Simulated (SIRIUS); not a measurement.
System: zincblende MgTe, space group F-43m, 2 atoms in the primitive cell.

```cif
data_structure
_symmetry_space_group_name_H-M 'F-43m'
_symmetry_Int_Tables_number 216
_cell_length_a 6.4640
_cell_length_b 6.4640
_cell_length_c 6.4640
_cell_angle_alpha 90.000
_cell_angle_beta 90.000
_cell_angle_gamma 90.000
_cell_volume 270.09
loop_
_atom_site_label
_atom_site_type_symbol
_atom_site_symmetry_multiplicity
_atom_site_Wyckoff_symbol
_atom_site_fract_x
_atom_site_fract_y
_atom_site_fract_z
_atom_site_occupancy
Te1 Te 4 d 0.25000 0.25000 0.75000 1
Mg1 Mg 4 a 0.00000 0.00000 0.00000 1
```

SIRIUS; PBE, all-electron FP-LAPW (Koelling-Harmon valence), no spin polarisation, no spin-orbit coupling, 7×7×7 k mesh, Fermi-Dirac smearing of 0.05 eV.

What will the band structure look like? The path is Γ–X–W–K–Γ–L–U–W–L–K.

The bands leave a gap. The gap along this path is 2.42 eV and direct: both edges lie at Γ. Three bands meet at the valence-band top at Γ: it is triply degenerate (spin aside). The top valence band spans 1.4 eV and the lowest conduction band 2.2 eV. The direct gaps are 4.41 eV at U, 4.41 eV at K and 4.03 eV at X.

Spin-orbit coupling is left out, which matters for Te. LDA, GGA and most meta-GGA functionals understate gaps. The usual form of MgTe is wurtzite or NiAs-type.

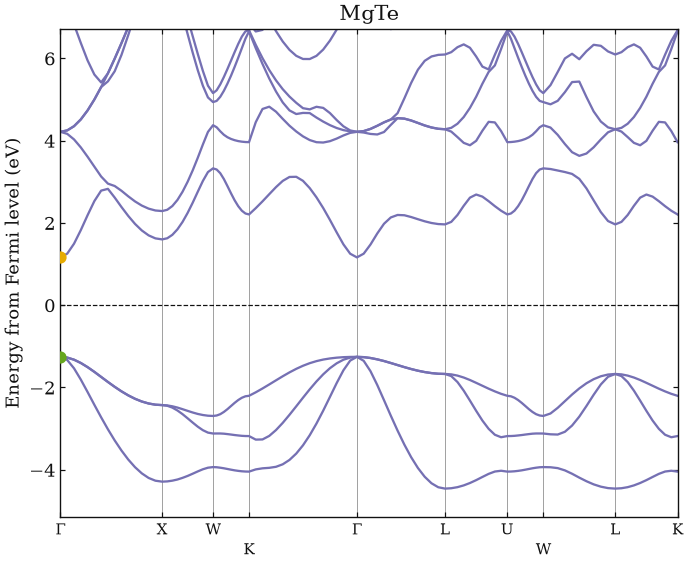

Band structure. Energies are counted from the Fermi level. The path runs straight from each named point to the next.

The PBE band structure behind this (2 atoms in its input) took 78 s on one thread of Arm Neoverse V1. The host was shared, so the time is rough.
